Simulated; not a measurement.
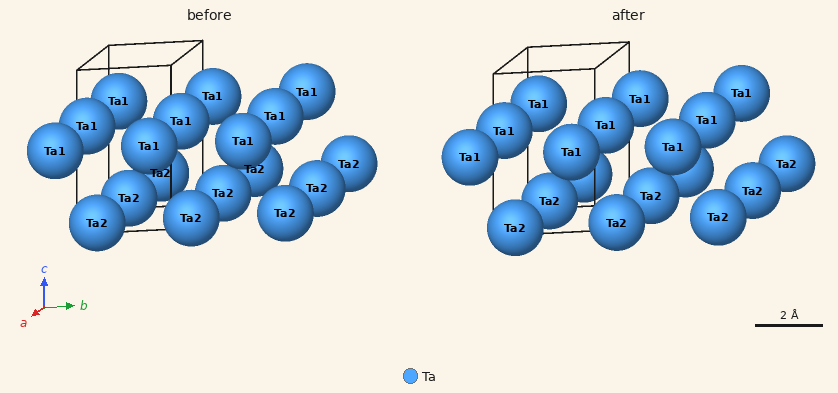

Left: a symmetric starting cell of Ta. Right: the same structure after one change, at the same scale. A spheres-only model of the cell of the calculation, repeated 3 × 3 × 1 with one cell outlined, seen slightly off an axis.

Method: DFT PBE, scalar-relativistic, plane waves, PAW. Set-up: plane-wave cutoff 420 eV; k-point mesh 18 × 18 × 8; occupations gaussian; smearing width 0.1 eV; no spin polarisation.

### What distinguishes the right structure from the left one?

The cell is strained by −1.1 % along c and +7.9 % across it (volume +15.0 %), the atoms keeping their fractional coordinates. No relaxation follows. The starting cell wasn't computed here and needn't be at equilibrium, so the pressure needn't be due to the change alone.

### How do the computed properties respond?

Among the bonded contacts that change: Ta–Ta 2.900 → 3.129 Å, Ta–Ta 3.078 → 3.128 Å. The space group stays P6_3/mmc (No. 194). The pressure is −20.8 GPa (not all of it need come from the change, since the unchanged cell can be under pressure at this level too). The principal stresses (compression positive) are −14.9 GPa along c and −23.8 GPa across it. All forces vanish by symmetry.

The PBE single point behind this (2 atoms in its input) took 17 s on one thread (processor not recorded). Launch command: `dft run input.yaml --threads 1 --pin off --max-ram 1331MiB --backend cpu --events-out ev --progress --plain --runs-dir out`. The program was a development build.
